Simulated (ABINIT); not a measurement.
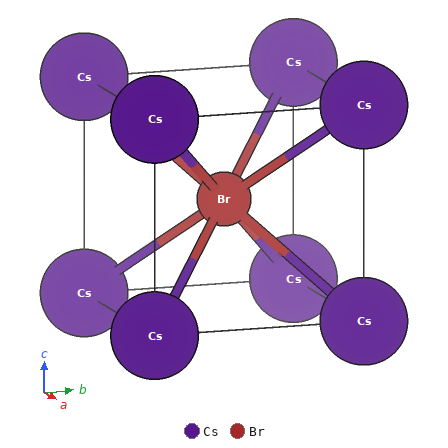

System: CsBr, space group Pm-3m (No. 221). The picture shows the cell.

Structure:
```
CELL_PARAMETERS angstrom
4.24094 0.00000 0.00000
0.00000 4.24094 0.00000
0.00000 0.00000 4.24094
ATOMIC_POSITIONS crystal
Cs 0.00000 0.00000 0.00000
Br 0.50000 0.50000 0.50000
```

Method: plane-wave DFT, no spin polarisation; elastic constants in Voigt order on the axes of the given cell (ABINIT 10.8.3). Level: PBEsol.

- k mesh: 4×4×4
- occupations: fixed
- potentials: PseudoDojo NC SR PBEsol v0.4.1 standard
- wave cutoff: 680.3 eV
- program settings: cutoff over hint 1

Predict the Young's modulus as a surface whose radius and colour give its value in each direction.

Over all directions E runs from 21 to 27 GPa, a ratio of 1.28. E is 27 GPa along x, y and z alike, and 21 GPa along the body diagonal x + y + z. The Hill averages are K = 16 GPa and G = 10 GPa; K/G = 1.66.

Stiffness matrix C (GPa), Voigt order:
```tsv
	xx	yy	zz	yz	xz	xy
xx	31.0	8.3	8.3	0.0	0.0	0.0
yy	8.3	31.0	8.3	0.0	0.0	0.0
zz	8.3	8.3	31.0	0.0	0.0	0.0
yz	0.0	0.0	0.0	8.4	0.0	0.0
xz	0.0	0.0	0.0	0.0	8.4	0.0
xy	0.0	0.0	0.0	0.0	0.0	8.4
```

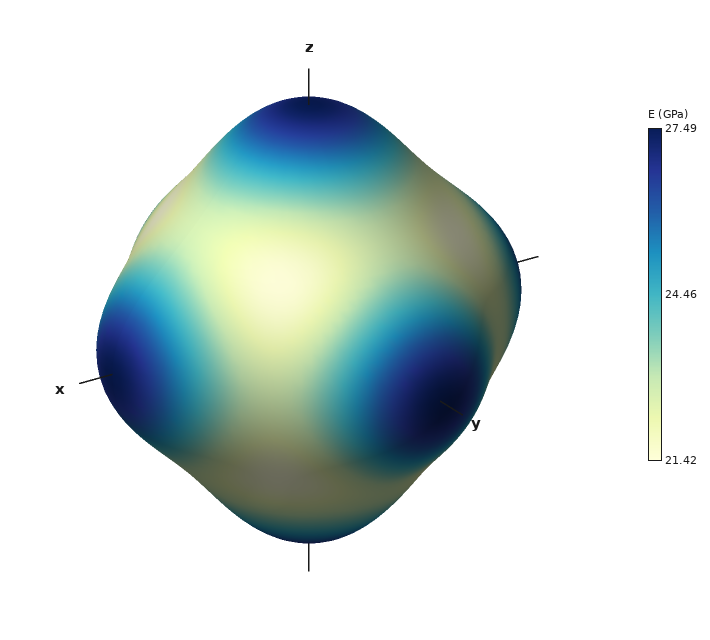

The PBEsol elastic-constant run behind this (2 atoms in its input) took 4.9 min (wall time) on one thread of Intel Xeon at 2.7 GHz. The host was shared with other jobs, which can slow a run.
